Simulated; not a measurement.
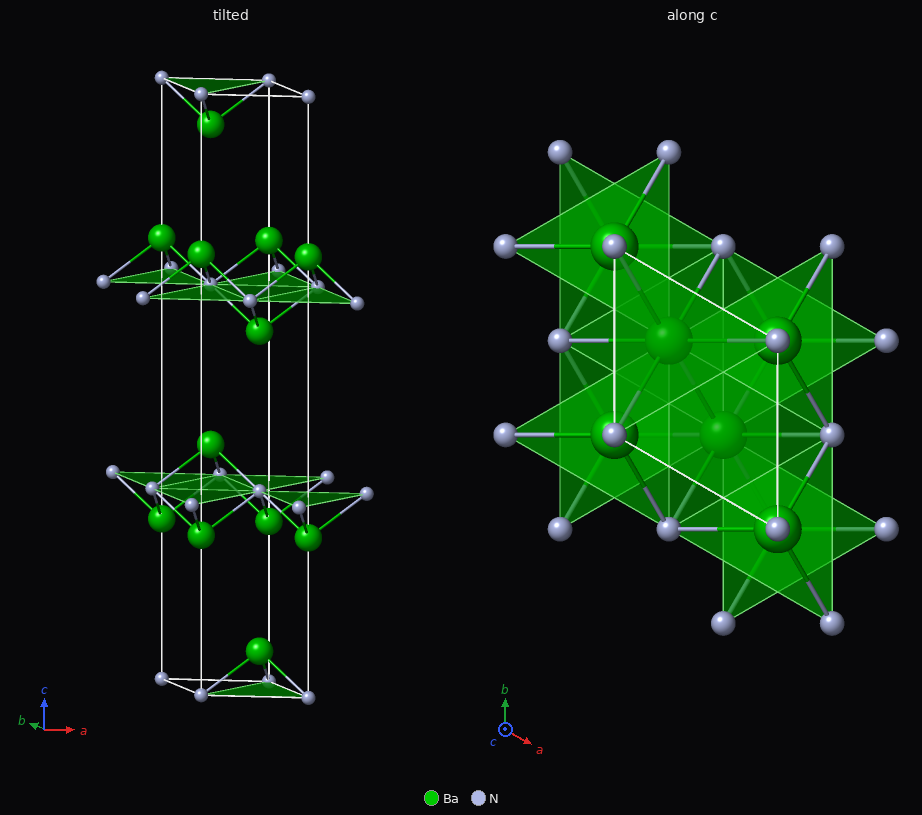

Crystal structure, polyhedral style, seen slightly off an axis and along the c axis. The conventional unit cell is outlined; an atom on or near a face, edge or corner is repeated at each equivalent position. Some atoms of the next cells are drawn as well.

Ba$_{2}$N, space group R-3m (No. 166), a = 3.964 Å, b = 3.964 Å, c = 22.272 Å, α = 90.00°, β = 90.00°, γ = 120.00°. It goes back to a structure as deposited in the Crystallography Open Database. Earlier steps of the study may have refined or changed the cell and positions. It was the input of a calculation with the program.

This one geometry was computed with an electronic-structure code (DFT, plane waves, PAW) at four levels of theory: PBE+D3(BJ) with spin-orbit coupling, r2SCAN, PBEsol and PBE+D3(BJ).

Question: Which level gives the highest pressure at this volume, and what does that say about its equilibrium volume?

Answer: Highest: r2SCAN (1.0 GPa), which points to the largest equilibrium volume. Lowest, with the smallest volume: PBEsol (-0.9 GPa). Levels within 0.5 GPa of each other can't be told apart.

Question: How does the band gap change with the level of theory?

Answer: All levels give a metal.

Question: Collect the results in a table.

Answer:
| level | cutoff (eV) | k-mesh of the run's cell | gap (eV) | pressure (GPa) |
| --- | --- | --- | --- | --- |
| PBE+D3(BJ) with spin-orbit coupling | 420 | 12×12×12 | metal | 0.0 |
| r2SCAN | 500 | 12×12×12 | metal | 1.0 |
| PBEsol | 420 | 12×12×12 | metal | -0.9 |
| PBE+D3(BJ) | 420 | 12×12×12 | metal | 0.0 |

Gaps are taken on the k-mesh or band path of each run.

Wall time of the runs with 3 atoms in the input: PBE+D3(BJ) single point, 70 s; PBEsol single point, 70 s; r2SCAN single point, 2.4 min; PBE+D3(BJ) single point with spin-orbit coupling, 3.2 min. They ran on one thread (processor not recorded). Each time covers all that its run computed. The program was a development build.
